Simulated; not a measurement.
## Run report: V, geometry relaxation

- system: V (P6₃/mmc, 2 atoms in the cell)
- method: DFT PBE, scalar-relativistic, plane waves, PAW, no spin polarisation

The structure was made by swapping elements on the sites of another compound; it need not be a known phase. It belongs to a series of runs on one base structure; here: Ti -> V on all its sites, cell and atoms relaxed. Figures and captions count atoms from 1; the log counts them from 0 in places.

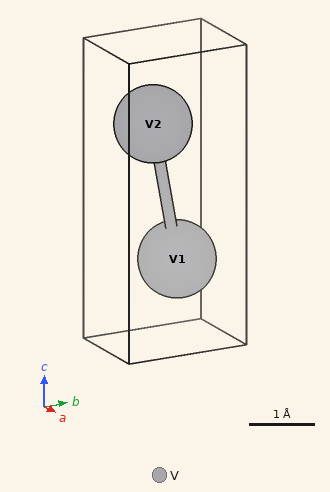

**Figure 1.** The input geometry (ball-and-stick view of the cell of the calculation, seen slightly off an axis; atoms are numbered from 1 in the order of the input).

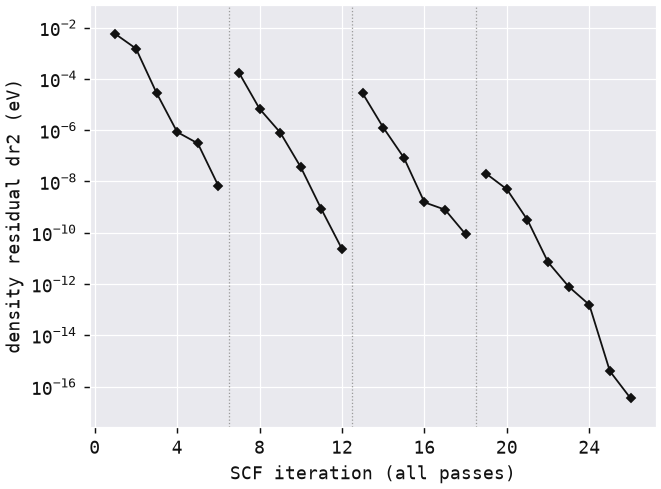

**Figure 2.** Convergence of the self-consistent field: density residual dr2 against the SCF iteration. The dotted lines part the SCF passes of the relaxation: geometry steps, rejected trials and re-solves on a re-selected basis. The passes take 6, 6, 6 and 8 iterations.

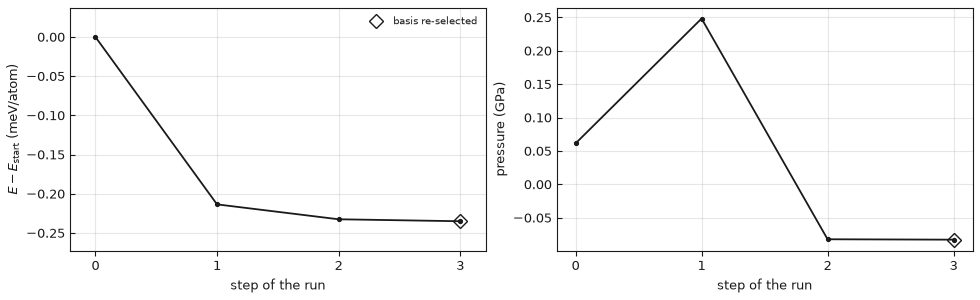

**Figure 3.** Progress of the relaxation, step by step (the first geometry is step 0 here and step 1 in the log). After 2 geometry steps the energy has fallen by 0.2 meV per atom. All forces vanish by symmetry, so only the cell relaxes. The pressure goes from 0.06 to −0.08 GPa. No atom moves by more than 0.005 Å relative to the cell. A last SCF at the same geometry on a re-selected plane-wave basis shifts the energy by next to nothing (0.0 meV per atom).

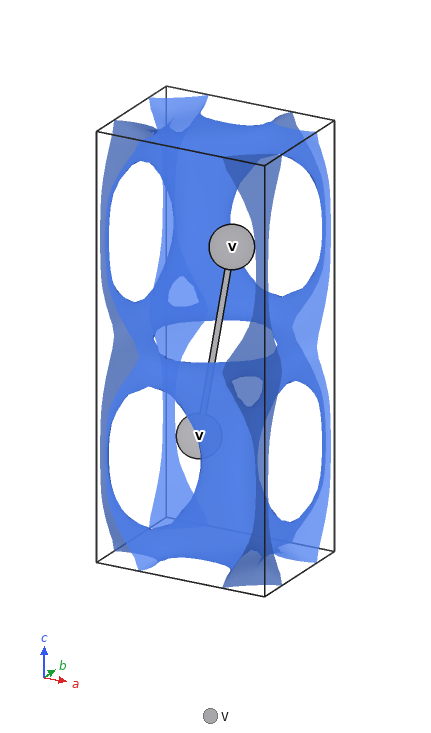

**Figure 4.** Isosurface of the electron localisation function at 0.4 (blue), seen slightly off an axis. Core shells and regions of very low density are left out. Sticks mark near contacts. The outline is the cell set on symmetry axes. Along the contacts the grid gives the following. V–V (2.61 Å): the ELF is about 0.25 at the midpoint; no shared electron pair. V–V (2.79 Å): the ELF is about 0.30 at the midpoint (no localised pair between them). The fields are those of the smooth PAW valence density.

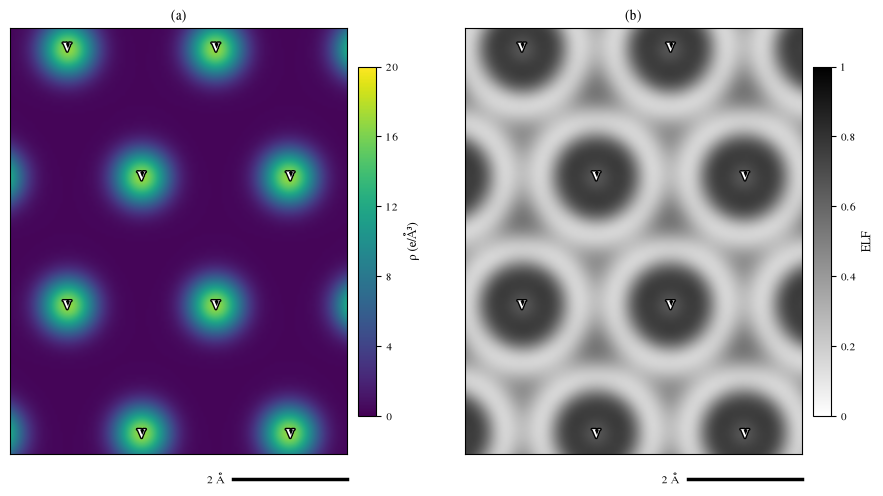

**Figure 5.** (a) valence pseudo-density; (b) electron localisation function on the (001) plane of the conventional cell. V–V (2.61 Å): ρ at the midpoint is about 0.3 e/Å³; the ELF is about 0.25 at the midpoint; no localised pair between them. Away from the nuclei the density in this plane falls to 0.26 e/Å³ at its lowest. The ELF has a maximum of about 0.55 in the space between the atoms. The strong features right at V lie inside the PAW spheres (semicore, d or f shells) and say nothing about bonding.

The input that produced these results follows, with the program's output.

## Input file
```yaml
crystal:
  lattice:
    - [2.6045223129, 0.0, 0.0]
    - [-1.3022611564, 2.2555824877, 0.0]
    - [0.0, 0.0, 4.7090493854]
  atoms:
    - { symbol: V, position: [0.3333333333, 0.6666666667, 0.25] }
    - { symbol: V, position: [0.6666666667, 0.3333333333, 0.75] }
basis:
  ecutwfc: 420
kpoints:
  mp_grid: { grid: [18, 18, 10] }
hamiltonian:
  xc: pbe
scf:
  occupations: { method: gaussian, width: 0.1 }
output:
  forces: true
  stress: true
  eigenvalues: true
  write_density: true
  write_potential: true
  elf: true
  volumetric_format: npy
relax:
  adjacent_minimum: "off"
  f_tol: 0.01
  max_steps: 60
  cell: { stress_tol: 0.1 }
```

Launch command:
```bash
dft run input.yaml --threads 1 --pin off --max-ram 2560MiB --backend cpu --events-out ev --progress --plain --runs-dir out
```

## Output
```
Engine: dft, aarch64-unknown-linux-gnu
Pseudopotentials: kind: paw
Pseudopotential: V, paw, valence charge 13, recommended cutoff 420 eV (normal), V.paw
Functional definition: PBE
  parameter kappa = 0.804
  parameter beta = 0.06672455060314922
  exchange = pbe_x(kappa = kappa, mu = beta*pi^2/3)
  correlation = pbe_c(beta = beta)
Crystal: 2 atoms, lattice volume = 27.664 Å³
Basis set: ecut = 420 eV, 549 PW (Γ), exchange–correlation on 36×36×64 points (8 copies of the dense FFT grid, shifted against one another)
Bands: 17, of which v1, the nominal top of the filled ones, is band 13 counted from 1 (12 counted from 0)
Symmetry: 24 space group operations
Space group: P63/mmc (ITA 194), of the structure as read, at distance tolerance 3.0e-5 Å
k-points: 222 of 3240
Non-local potential: V, projectors of the file, l = 0: 3, l = 1: 2, l = 2: 3, l = 3: 1
PAW form: soft (Blöchl's): semilocal exchange-correlation on the pseudo side does not see the compensation charge
PAW one-centre angular grid: V, 590 points (default); XC on 64 Gauss nodes
Initial density: superposition of atomic densities (neutral atoms: chi_scale 0, normalization atom), corrected by the library's trained network
Initial wavefunctions: pseudopotential atomic-orbital guess
Functional: x = pbe(κ = 0.804, μ = 0.2195149727645171), c = pbe(β = 0.06672455060314922)
SCF iter   1: F=—  HF=-5824.323616 eV  |F-HF|=—  |Δ(HF+E_count)|=         —  Δρ=4.94e-3  dr2=5.64e-3  ethr=1.77e-3  ⟨swp⟩=3.8  Hψ=13828  notcnv=0
preconditioner: auto → none  [metal: Δε(μ)=0.006 eV  Ē_g=3.216 eV  σ=0.100 eV  W_gap=0.04  n_scr=4 (ndim 8)  ℏωp=22.3 eV  f_vac=0.000  D(μ)=3.46/eV (n_scr^D=36)  sad-step TF]
SCF iter   2: F=—  HF=-5824.322632 eV  |F-HF|=—  |Δ(HF+E_count)|=   9.84e-4  Δρ=2.43e-3  dr2=1.52e-3  ethr=2.17e-5  ⟨swp⟩=1.0  Hψ=5552  notcnv=0
SCF iter   3: F=—  HF=-5824.322255 eV  |F-HF|=—  |Δ(HF+E_count)|=   3.77e-4  Δρ=4.26e-4  dr2=2.82e-5  ethr=5.85e-6  ⟨swp⟩=2.0  Hψ=4727  notcnv=0
SCF iter   4: F=—  HF=-5824.322319 eV  |F-HF|=—  |Δ(HF+E_count)|=   6.42e-5  Δρ=7.52e-5  dr2=8.45e-7  ethr=1.09e-7  ⟨swp⟩=2.7  Hψ=6784  notcnv=0
SCF iter   5: F=—  HF=-5824.322320 eV  |F-HF|=—  |Δ(HF+E_count)|=   8.07e-7  Δρ=4.04e-5  dr2=3.06e-7  ethr=3.25e-9  ⟨swp⟩=2.0  Hψ=6473  notcnv=0
SCF iter   6: F=-5824.322320 eV  HF=-5824.322320 eV  |F-HF|=5.78e-9  |Δ(HF+E_count)|=   5.51e-9  Δρ=5.73e-6  dr2=6.70e-9  ethr=3.85e-10  ⟨swp⟩=4.4  Hψ=20324  notcnv=0
SCF 1 converged in 6 iterations: F = -5824.322320 eV  dr2 = 6.70e-9
  greatest PAW one-centre occupation: 1.000 electrons in one spin orbital (limit 2), on the V atom at site 1 (counted from 0), in its partial waves of l = 0
relax step   1: F+E_penalty+E_count = -5824.32232015 eV  Δ(F+E_penalty+E_count) = +0.000e0 eV  max|allowed force component| = 4.163e-17 eV/Å  Δτ_max = 0.0000 Å  P = +0.061 GPa  Ω = 27.664 Å³  (6 SCF iters, dr2 threshold 1.00e-7 eV, accepted)
Crystal: 2 atoms, lattice volume = 27.633 Å³
Initial density: handed on by an earlier stage of this run
Initial wavefunctions: those handed on with the density
iter 1 solved again at ethr=5.54e-7 eV; its pass at ethr=3.10e-3 eV (dr2=1.44e-4 eV) is discarded
SCF iter   1: F=—  HF=-5824.322729 eV  |F-HF|=—  |Δ(HF+E_count)|=         —  Δρ=8.17e-4  dr2=1.73e-4  ethr=5.54e-7  ⟨swp⟩=2.1  Hψ=22306  notcnv=0
preconditioner: auto → none  [metal: Δε(μ)=0.002 eV  Ē_g=3.235 eV  σ=0.100 eV  W_gap=0.01  n_scr=4 (ndim 8)  ℏωp=22.3 eV  f_vac=0.000  D(μ)=3.44/eV (n_scr^D=36)]
SCF iter   2: F=—  HF=-5824.322748 eV  |F-HF|=—  |Δ(HF+E_count)|=   1.94e-5  Δρ=2.11e-4  dr2=6.78e-6  ethr=5.54e-7  ⟨swp⟩=2.0  Hψ=5007  notcnv=0
SCF iter   3: F=—  HF=-5824.322747 eV  |F-HF|=—  |Δ(HF+E_count)|=   1.44e-6  Δρ=7.51e-5  dr2=8.11e-7  ethr=2.61e-8  ⟨swp⟩=2.9  Hψ=6754  notcnv=0
iter 4 did not close the SCF: its close was put off for the readings that it lacked (scf_convergence_deferred on its scf_iter line)
SCF iter   4: F=-5824.322747 eV  HF=-5824.322747 eV  |F-HF|=1.26e-9  |Δ(HF+E_count)|=   4.01e-8  Δρ=1.93e-5  dr2=3.58e-8  ethr=3.12e-9  ⟨swp⟩=2.0  Hψ=4819  notcnv=0
iter 5 did not close the SCF: its close was put off for the readings that it lacked (scf_convergence_deferred on its scf_iter line)
SCF iter   5: F=-5824.322747 eV  HF=-5824.322747 eV  |F-HF|=9.28e-10  |Δ(HF+E_count)|=   1.03e-8  Δρ=3.37e-6  dr2=8.24e-10  ethr=1.38e-10  ⟨swp⟩=2.5  Hψ=5847  notcnv=0
SCF iter   6: F=-5824.322747 eV  HF=-5824.322747 eV  |F-HF|=1.91e-11  |Δ(HF+E_count)|=   1.04e-9  Δρ=4.21e-7  dr2=2.30e-11  ethr=3.17e-12  ⟨swp⟩=3.2  Hψ=16304  notcnv=0
SCF 2 converged in 6 iterations: F = -5824.322747 eV  dr2 = 2.30e-11
relax step   2: F+E_penalty+E_count = -5824.32274667 eV  Δ(F+E_penalty+E_count) = -4.265e-4 eV  max|allowed force component| = 1.342e-16 eV/Å  Δτ_max = 0.0000 Å  P = +0.248 GPa  Ω = 27.633 Å³  energy of the carried Pulay correction = +2.013e-5 eV  (6 SCF iters, dr2 threshold 2.00e-7 eV, accepted)
Crystal: 2 atoms, lattice volume = 27.685 Å³
iter 1 solved again at ethr=8.48e-8 eV; its pass at ethr=3.10e-3 eV (dr2=2.21e-5 eV) is discarded
SCF iter   1: F=—  HF=-5824.322721 eV  |F-HF|=—  |Δ(HF+E_count)|=         —  Δρ=3.33e-4  dr2=2.72e-5  ethr=8.48e-8  ⟨swp⟩=2.1  Hψ=22271  notcnv=0
preconditioner: auto → none  [metal: Δε(μ)=0.003 eV  Ē_g=3.226 eV  σ=0.100 eV  W_gap=0.02  n_scr=4 (ndim 8)  ℏωp=22.3 eV  f_vac=0.000  D(μ)=3.45/eV (n_scr^D=36)]
SCF iter   2: F=—  HF=-5824.322785 eV  |F-HF|=—  |Δ(HF+E_count)|=   6.42e-5  Δρ=8.71e-5  dr2=1.27e-6  ethr=8.48e-8  ⟨swp⟩=2.4  Hψ=5509  notcnv=0
iter 3 did not close the SCF: its close was put off for the readings that it lacked (scf_convergence_deferred on its scf_iter line)
SCF iter   3: F=-5824.322785 eV  HF=-5824.322785 eV  |F-HF|=5.40e-8  |Δ(HF+E_count)|=   8.62e-8  Δρ=2.86e-5  dr2=8.49e-8  ethr=4.88e-9  ⟨swp⟩=1.9  Hψ=4348  notcnv=0
iter 4 did not close the SCF: its close was put off for the readings that it lacked (scf_convergence_deferred on its scf_iter line)
SCF iter   4: F=-5824.322785 eV  HF=-5824.322785 eV  |F-HF|=1.69e-9  |Δ(HF+E_count)|=   6.03e-8  Δρ=2.64e-6  dr2=1.53e-9  ethr=3.26e-10  ⟨swp⟩=2.0  Hψ=4838  notcnv=0
iter 5 did not close the SCF: its close was put off for the readings that it lacked (scf_convergence_deferred on its scf_iter line)
SCF iter   5: F=-5824.322785 eV  HF=-5824.322785 eV  |F-HF|=5.18e-10  |Δ(HF+E_count)|=  1.98e-10  Δρ=2.05e-6  dr2=7.92e-10  ethr=5.89e-12  ⟨swp⟩=2.0  Hψ=6726  notcnv=0
SCF iter   6: F=-5824.322785 eV  HF=-5824.322785 eV  |F-HF|=6.09e-11  |Δ(HF+E_count)|=  1.40e-10  Δρ=6.83e-7  dr2=8.65e-11  ethr=3.04e-12  ⟨swp⟩=3.1  Hψ=15279  notcnv=0
SCF 3 converged in 6 iterations: F = -5824.322785 eV  dr2 = 8.65e-11
relax step   3: F+E_penalty+E_count = -5824.32278529 eV  Δ(F+E_penalty+E_count) = -3.861e-5 eV  max|allowed force component| = 3.238e-17 eV/Å  Δτ_max = 0.0000 Å  P = -0.082 GPa  Ω = 27.685 Å³  energy of the carried Pulay correction = -4.514e-6 eV  (6 SCF iters, dr2 threshold 2.00e-7 eV, accepted)
Initial wavefunctions: pseudopotential atomic-orbital guess (no wavefunctions were taken with the density)
iter 1 solved again at ethr=5.82e-10 eV; its pass at ethr=3.10e-3 eV (dr2=1.51e-7 eV) is discarded
SCF iter   1: F=—  HF=-5824.322716 eV  |F-HF|=—  |Δ(HF+E_count)|=         —  Δρ=5.76e-5  dr2=2.00e-8  ethr=5.82e-10  ⟨swp⟩=3.0  Hψ=25434  notcnv=0
preconditioner: auto → none  [metal: Δε(μ)=0.002 eV  Ē_g=3.226 eV  σ=0.100 eV  W_gap=0.01  n_scr=4 (ndim 8)  ℏωp=22.3 eV  f_vac=0.000  D(μ)=3.45/eV (n_scr^D=36)]
SCF iter   2: F=—  HF=-5824.322789 eV  |F-HF|=—  |Δ(HF+E_count)|=   7.32e-5  Δρ=2.88e-5  dr2=4.94e-9  ethr=7.68e-11  ⟨swp⟩=1.9  Hψ=4617  notcnv=0
SCF iter   3: F=—  HF=-5824.322790 eV  |F-HF|=—  |Δ(HF+E_count)|=   3.94e-7  Δρ=1.47e-6  dr2=3.15e-10  ethr=1.90e-11  ⟨swp⟩=1.1  Hψ=3942  notcnv=0
iter 4 did not close the SCF: its close was put off for the readings that it lacked (scf_convergence_deferred on its scf_iter line)
SCF iter   4: F=-5824.322790 eV  HF=-5824.322790 eV  |F-HF|=9.09e-13  |Δ(HF+E_count)|=  1.55e-10  Δρ=2.41e-7  dr2=7.07e-12  ethr=1.21e-12  ⟨swp⟩=2.8  Hψ=6504  notcnv=0
iter 5 did not close the SCF: its close was put off for the readings that it lacked (scf_convergence_deferred on its scf_iter line)
SCF iter   5: F=-5824.322790 eV  HF=-5824.322790 eV  |F-HF|=0.00e0  |Δ(HF+E_count)|=    0.00e0  Δρ=9.64e-8  dr2=7.90e-13  ethr=1.00e-12  ⟨swp⟩=1.0  Hψ=3774  notcnv=0
iter 6 did not close the SCF: its close was put off for the readings that it lacked (scf_convergence_deferred on its scf_iter line)
SCF iter   6: F=-5824.322790 eV  HF=-5824.322790 eV  |F-HF|=1.82e-12  |Δ(HF+E_count)|=    0.00e0  Δρ=4.14e-8  dr2=1.55e-13  ethr=1.00e-12  ⟨swp⟩=1.0  Hψ=3774  notcnv=0
iter 7 did not close the SCF: its close was put off for the readings that it lacked (scf_convergence_deferred on its scf_iter line)
SCF iter   7: F=-5824.322790 eV  HF=-5824.322790 eV  |F-HF|=0.00e0  |Δ(HF+E_count)|=  9.09e-13  Δρ=1.97e-9  dr2=3.96e-16  ethr=1.00e-12  ⟨swp⟩=1.0  Hψ=3774  notcnv=0
SCF iter   8: F=-5824.322790 eV  HF=-5824.322790 eV  |F-HF|=9.09e-13  |Δ(HF+E_count)|=  1.82e-12  Δρ=5.87e-10  dr2=3.51e-17  ethr=1.00e-12  ⟨swp⟩=1.4  Hψ=8561  notcnv=0
SCF 4 converged in 8 iterations: F = -5824.322790 eV  dr2 = 3.51e-17
relax step   4: F+E_penalty+E_count = -5824.32278969 eV  Δ(F+E_penalty+E_count) = -4.403e-6 eV  max|allowed force component| = 3.701e-17 eV/Å  Δτ_max = 0.0000 Å  P = -0.083 GPa  Ω = 27.685 Å³  stress off target by 8.90e-2 GPa  SCF on the basis re-selected at this cell (its energy is not comparable with the rows above)  (8 SCF iters)
basis re-selected at this cell: Δ(F+E_penalty+E_count) = -4.403e-6 eV, ΔP = -0.001 GPa vs the last step (what re-selecting the basis moved, of the pressure what is left beyond the Pulay correction that the steps carried, after the strain that the cell walked since its last selection, with what the two solves' SCF thresholds leave and, on support functions, any second-order correction that the steps lacked; it is no measure of the basis error at this ecutwfc). This SCF's stress stands 8.90e-2 GPa from its target on what of the cell is left free (relax.cell.stress_tol is 1.00e-1 GPa) and its largest allowed force component is 3.70e-17 eV/Å (relax.f_tol is 1.00e-2 eV/Å): within both
SCF converged after 8 iterations
Free energy (F): -5824.322790 eV
Harris-Foulkes:  -5824.322790 eV  (|F-HF|=9.09e-13)
Internal energy: -5824.305542 eV  (E = F + TS)
E sigma→0 (E₀):  -5824.314166 eV
Entropy (-TS):   -0.017248 eV (-8.624 meV/atom)
Fermi energy:    16.369482 eV
--- Per-component energies (eV) ---
  E_band       = -300.811523
  E_kinetic    = 672.108889
  E_local      = -1836.593757  (includes V_loc(G=0)·N_el)
  E_nonlocal   = -90.566777
  E_hartree    = 840.075195
  E_xc         = -260.565089
  E_vxc        = -330.300264  (∫ρ·V_xc dr)
  E_paw        = -2225.545185  (= ΣΔE_a)
  E_vpaw       = -395.610530  (= ΣTr[D̂ρ^β])
  E_aug_tail   = 0.000526  (compensation charges beyond the density's cutoff)
  E_ewald      = -2923.219344
  E_smearing   = -0.017248  (= −TS)
  E_closure    = -0.000000  (closes the sum)
  Σ components = -5824.322790   (vs F -5824.322790, Δ=0.00e0)
--- Forces (eV/Å), atoms counted from 1 ---
  atom   1  V     -0.00000000     0.00000000     0.00000000
  atom   2  V      0.00000000    -0.00000000     0.00000000
  max |Σ_I F_I| component: 1.85e-17 eV/Å
--- Stress (GPa, compression-positive) ---
       -0.089033      -0.000000       0.000000
        0.000000      -0.089033       0.000000
        0.000000       0.000000      -0.070162
  P = ⅓ Tr σ = -0.0827 GPa (-0.827 kbar)
--- Band table (eV; the first three rows and the last of 222) ---
  k-point 0: bands = ["-47.6386", "-47.5260", "-21.7447", "-21.0879", "-20.9783", "-20.9783", "-20.9173", "-20.9173", "9.4975", "12.9302", "15.8437", "16.2058", "16.6844", "16.6844", "17.0121", "17.0121", "18.1575"]
  k-point 1: bands = ["-47.6359", "-47.5288", "-21.7292", "-21.1045", "-20.9769", "-20.9769", "-20.9188", "-20.9188", "9.5792", "12.8808", "15.8138", "16.0699", "16.6769", "16.6769", "16.9919", "16.9919", "18.2017"]
  k-point 2: bands = ["-47.6279", "-47.5369", "-21.6838", "-21.1525", "-20.9725", "-20.9725", "-20.9232", "-20.9232", "9.8197", "12.7092", "15.7298", "15.7663", "16.6625", "16.6625", "16.9369", "16.9369", "18.3223"]
  k-point 221: bands = ["-47.4046", "-47.4046", "-21.6096", "-21.6096", "-21.5275", "-21.5275", "-21.1868", "-21.1868", "14.7369", "14.7369", "14.7798", "14.7798", "15.7680", "15.7680", "17.3438", "17.3438", "19.2681"]
--- Relaxed structure (3 steps of the walk, 3 accepted, 1 SCFs on fresh bases) ---
  F+E_penalty+E_count = -5824.32278969 eV   max|allowed force component| = 3.701e-17 eV/Å   (the final SCF, on the basis selected at the relaxed cell)
  cell:  # Å, volume = 27.6846 Å³
    - [2.6109909338137376, -2.8939195469404366e-11, 0.0]
    - [-1.3054954668818066, 2.26118447774802, 0.0]
    - [0.0, 0.0, 4.689186254889693]
  atoms:
    - { symbol: V, position: [0.33333333333333326, 0.6666666666666666, 0.25] }
    - { symbol: V, position: [0.6666666666666666, 0.33333333333333326, 0.75] }
```

## Trajectory as extended XYZ (Å, eV, eV/Å), 4 frames, from step=1 to step=4
```
2
Lattice="2.6045 0.0000 0.0000 -1.3023 2.2556 0.0000 0.0000 0.0000 4.7090" Properties=species:S:1:pos:R:3:forces:R:3 step=1 energy=-5824.32232 pressure_GPa=0.06
V     0.0000    1.5037    1.1773    0.0000   0.0000   0.0000
V     1.3023    0.7519    3.5318    0.0000   0.0000   0.0000
2
Lattice="2.6077 0.0000 0.0000 -1.3038 2.2583 0.0000 0.0000 0.0000 4.6924" Properties=species:S:1:pos:R:3:forces:R:3 step=2 energy=-5824.32275 pressure_GPa=0.25
V     0.0000    1.5055    1.1731    0.0000   0.0000   0.0000
V     1.3038    0.7528    3.5193    0.0000   0.0000   0.0000
2
Lattice="2.6110 0.0000 0.0000 -1.3055 2.2612 0.0000 0.0000 0.0000 4.6892" Properties=species:S:1:pos:R:3:forces:R:3 step=3 energy=-5824.32279 pressure_GPa=-0.08
V     0.0000    1.5075    1.1723    0.0000   0.0000   0.0000
V     1.3055    0.7537    3.5169    0.0000   0.0000   0.0000
2
Lattice="2.6110 0.0000 0.0000 -1.3055 2.2612 0.0000 0.0000 0.0000 4.6892" Properties=species:S:1:pos:R:3:forces:R:3 step=4 energy=-5824.32279 pressure_GPa=-0.08
V     0.0000    1.5075    1.1723    0.0000   0.0000   0.0000
V     1.3055    0.7537    3.5169    0.0000   0.0000   0.0000
```

## Results in brief

```json
{"quantity": "outcome", "value": "converged"}
{"quantity": "space group (tolerance 0.01 Å)", "value": "P6₃/mmc (194)"}
{"quantity": "electrons treated", "value": "26"}
{"quantity": "free energy", "value": "−5824.3228 eV"}
{"quantity": "Fermi energy", "value": "16.369 eV"}
{"quantity": "gap on the k-point mesh", "value": "none (metallic)"}
{"quantity": "pressure", "value": "−0.08 GPa"}
{"quantity": "final volume", "value": "27.68 Å³"}
{"quantity": "largest force (length of the vector) at the end", "value": "under 0.001 eV/Å"}
{"quantity": "final cell", "value": "a = 2.611 Å, b = 2.611 Å, c = 4.689 Å, α = 90.00°, β = 90.00°, γ = 120.00°"}
{"quantity": "hardware", "value": "1 thread of Arm Neoverse V2, 24 GiB of memory available, shared host"}
{"quantity": "wall time", "value": "21 s"}
{"quantity": "peak memory", "value": "0.38 GiB"}
```

The run has no spin polarisation, so a magnetic state may lie lower.
